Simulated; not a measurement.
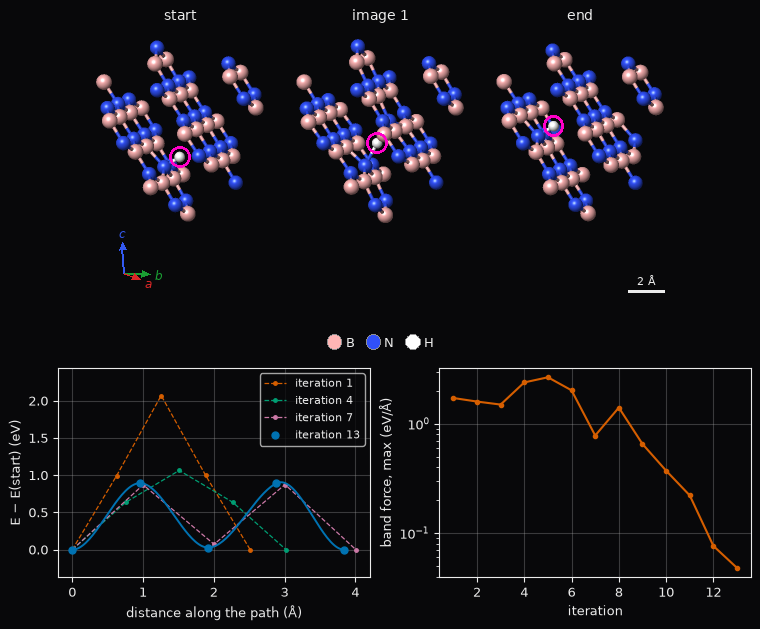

NEB run on a defect cell of composition B₁₆HN₁₆ (cell charge +1) (33 atoms in the cell). Images are numbered from 0 (start) to 4 (end). The plot follows the band through its iterations. Style: ball-and-stick. Shown: the atoms within 4.9 Å of the middle of the path, slightly off an axis. The moving atom is ringed, with any periodic copies. Bonds to atoms that aren't drawn are left out.

Computed with an electronic-structure code, DFT PBE+D3(BJ), scalar-relativistic, plane waves, PAW. Set-up: plane-wave cutoff 420 eV; k-point mesh 2 × 2 × 2; Gaussian smearing 0.02 eV; 3 movable images; climbing image.

**Did the band converge, and can the barrier be trusted?**

The run is converged, with reservations. The band converged in 13 iterations. The largest component of the band force went from 1.7 to 0.048 eV/Å. The climbing image converged on the top of the path. Its curvatures weren't checked. The first iteration put the highest image at 2.07 eV. The two ends have the same energy, and the highest point, image 1, lies 0.89 eV above the start. The profile has 2 maxima (images 1, 3) with a dip at image 2 (+0.03 eV), so the process runs in steps.

Limits of the set-up: the periodic images lie only 6.7 Å apart, so the values are limited by the cell's size; the cell is charged, on a uniform background, and energies carry no finite-size correction.

Cost: 45 s on 4 threads of AMD EPYC 9R45 96-Core Processor (Zen 5) (shared host), peak memory 1.2 GiB.
